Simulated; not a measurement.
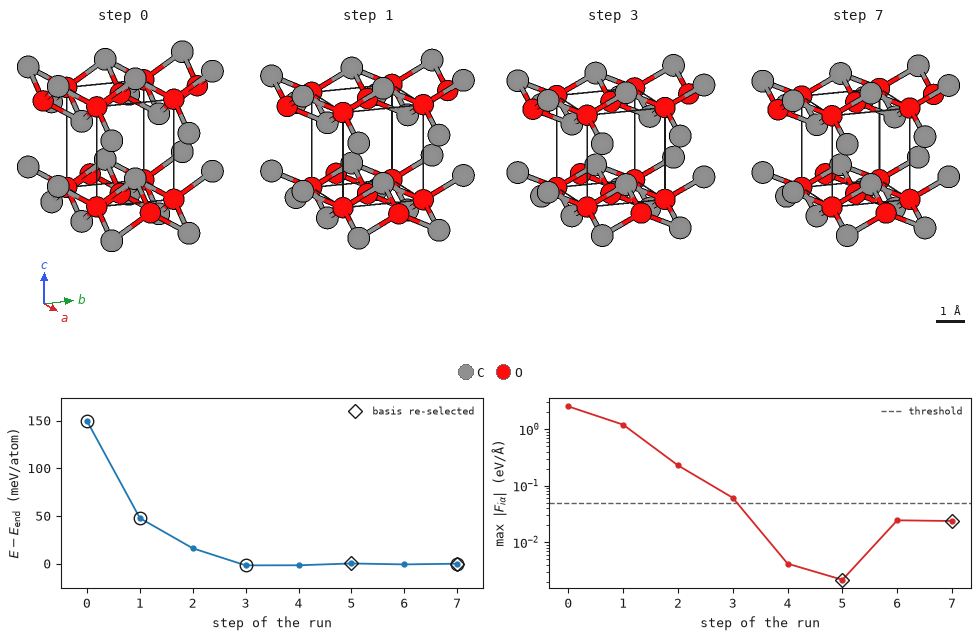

Frames of a relaxation of a crystal of CO (a generated structure, set up in P4/nmm) (coarse preliminary run), marked on the history of the run. The picture is a ball-and-stick view of the cell of the calculation, seen slightly off an axis.

Case: Sn → C on all its sites, cell and atoms relaxed.

Method: DFT PBEsol, scalar-relativistic, plane waves, PAW.

Input file:
```yaml
crystal:
  lattice:
    - [3.0324737694, 0.0, 0.0]
    - [0.0, 3.0324737694, 0.0]
    - [0.0, 0.0, 3.7880533471]
  atoms:
    - { symbol: C, position: [0.0, 0.5, 0.2423994222] }
    - { symbol: C, position: [0.5, 0.0, 0.7576005778] }
    - { symbol: O, position: [0.5, 0.5, 0.0] }
    - { symbol: O, position: [0.0, 0.0, 0.0] }
basis:
  ecutwfc: 420
kpoints:
  mp_grid: { grid: [6, 6, 6] }
hamiltonian:
  xc: pbesol
scf:
  occupations: { method: gaussian, width: 0.1 }
output:
  forces: true
  stress: true
  eigenvalues: true
relax:
  adjacent_minimum: "off"
  f_tol: 0.05
  max_steps: 60
  cell: { stress_tol: 0.5 }
```

Command:
```bash
dft run input.yaml --threads 1 --pin off --max-ram 2560MiB --backend cpu --events-out ev --progress --plain --runs-dir out
```

> What happens along the run?

After 5 accepted moves (7 points after the start) the energy has fallen by 150 meV per atom. Largest force component: 2.5 eV/Å at the start, 0.024 eV/Å at the end. The pressure goes from −4.82 to 0.00 GPa. The SCF was repeated twice at an unchanged geometry on a basis and grid sized afresh for the cell, which shifted the energy by 1.9 meV per atom at most. The largest moves relative to the cell, 0.13 Å, are those of C1 and C2. C2 goes along +c. O stays in place. The volume changes by −7.1 %, with a = b 3.032 → 3.059 Å (+0.9 %), c 3.788 → 3.458 Å (−8.7 %). Near-neighbour distances that change, for instance: C1–O3 1.773 → 1.687 Å. Bond angles that change, for instance: O3–C1–O3 117.6° → 130.2°, C1–O3–C1 117.6° → 130.2°, C1–O3–C2 105.6° → 100.2°. The space group stays P4/nmm (No. 129). Energy changes below include the shifts from bases selected anew. From step 0 to 1: C atoms move most (0.10 Å), volume +3.1 %, energy −102 meV per atom. From step 1 to 3: C atoms move most (0.04 Å), volume −9.0 %, energy −49.5 meV per atom. From step 3 to 7: volume −0.9 %, energy +1.7 meV per atom.

Limits of the set-up: without a dispersion correction the spacing of layers or molecules that only dispersion holds together is unreliable.

Run time: the PBEsol cell relaxation behind this (4 atoms in its input) needed 21 s of wall time on one thread of Intel Xeon Platinum 8259CL (Skylake/Cascade Lake), with a peak memory of 0.37 GiB. The host was shared, and the program was a development build.
